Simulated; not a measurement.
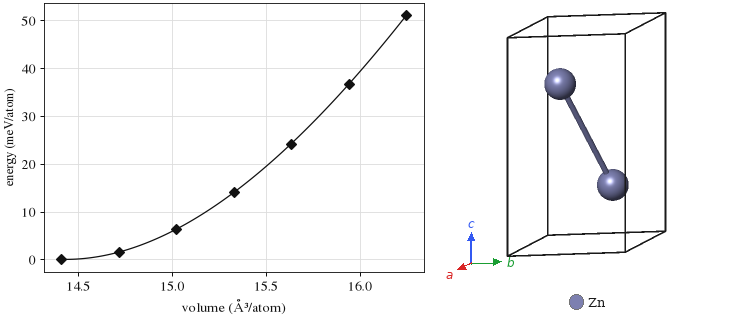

The plot gives the computed energy against volume for Zn, space group P6_3/mmc (No. 194). The conventional cell is drawn beside the plot.

Cell as given: a = 2.670 Å, b = 2.670 Å, c = 4.966 Å, α = 90.00°, β = 90.00°, γ = 120.00°; 2 atoms.

Calculation: plane-wave DFT, no spin polarisation; energies at scaled volumes of the given cell, shape and fractions fixed, counted from the fit's minimum, third-order Birch-Murnaghan fit. Level: r2SCAN.

| setting | value |
| --- | --- |
| k mesh | 11×11×6 |
| occupations | Fermi–Dirac |
| smearing width | 0.05 eV |
| potentials | built-in PAW |
| wave cutoff | 500 eV |
| density cutoff | 2000 eV |

> What equilibrium volume and bulk modulus follow from the curve?

A third-order Birch–Murnaghan fit gives V0 = 14.43 Å³/atom, B0 = 91.2 GPa and B′ = 5.1.

Limits of the calculation: the fit and the printed pressures may not fully agree, or the minimum may lie near the end of the range; the atomic fractions, and in a volume scan the shape, are frozen while scaling, which makes layered, chain and framework solids too stiff.

The computed values:

```tsv
volume (Å³/atom)	energy (meV/atom)
14.41	0.01
14.72	1.53
15.02	6.33
15.33	14.02
15.64	24.25
15.94	36.70
16.25	51.10
```

Cost: a run of the r2SCAN equation of state behind this (2 atoms in its input) took 26 s of wall time on one thread of Intel Xeon at 2.3 GHz. The host was shared, so the time is rough. The program was a development build.
